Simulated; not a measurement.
System: Sn, space group Fd-3m (No. 227).

Structure:
```xyz
4
Lattice="3.3291 3.3291 0.0000 -3.3291 3.3291 0.0000 0.0000 0.0000 6.6582" Properties=species:S:1:pos:R:3 pbc="T T T"
Sn    0.0000    0.0000    3.3291
Sn   -1.6646    1.6646    1.6646
Sn    0.0000    3.3291    0.0000
Sn    1.6646    1.6646    4.9937
```

Method: energy, stress and cell of a relaxed crystal along a series of strains, atoms and what the cell freedom names relaxed within the symmetry; plane waves with PAW datasets, Γ-centred k mesh; energies extrapolated to zero smearing. Level: PBE, no spin polarisation.

wave cutoff 420 eV; k mesh 12×12×8; occupations Gaussian; smearing width 0.1 eV; strain kind isotropic; cell freedom cell held, all vectors scaled.

What does the calculation give for the energy change against strain? The strain takes the values −3, −2, −1, 0, 1, 2, 3 %.

The energy rises on both sides of the starting structure, which is therefore the lowest of these points. The energy change is 35.89 meV/atom at strain −3 % and 30.94 meV/atom at 3 %; the lowest computed point is at strain 0 % (0.00 meV/atom), in a single well. The solid is metallic at every point.

```json
{"strain (%)": "-3", "energy change (meV/atom)": "35.89"}
{"strain (%)": "-2", "energy change (meV/atom)": "14.97"}
{"strain (%)": "-1", "energy change (meV/atom)": "3.35"}
{"strain (%)": "0", "energy change (meV/atom)": "0.00"}
{"strain (%)": "1", "energy change (meV/atom)": "4.02"}
{"strain (%)": "2", "energy change (meV/atom)": "14.58"}
{"strain (%)": "3", "energy change (meV/atom)": "30.94"}
```

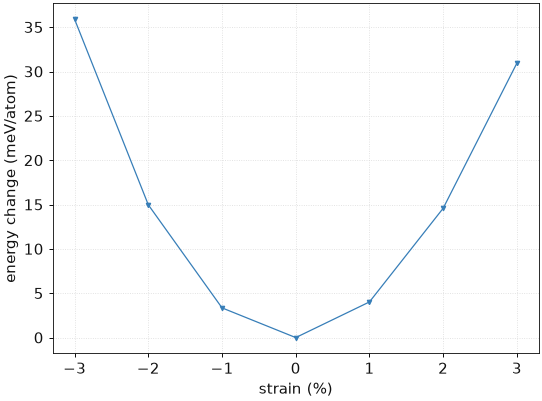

Run times: 7 timed runs behind this (PBE single point; inputs of 4 atoms) needed 26 to 42 s of wall time each (median 32 s), on one thread of Arm Neoverse V2. Launch command: `dft run input.yaml --threads 1 --pin off --max-ram 2560MiB --backend cpu --events-out ev --progress --plain --runs-dir out`. The hosts were shared with other jobs. The program was a development build.
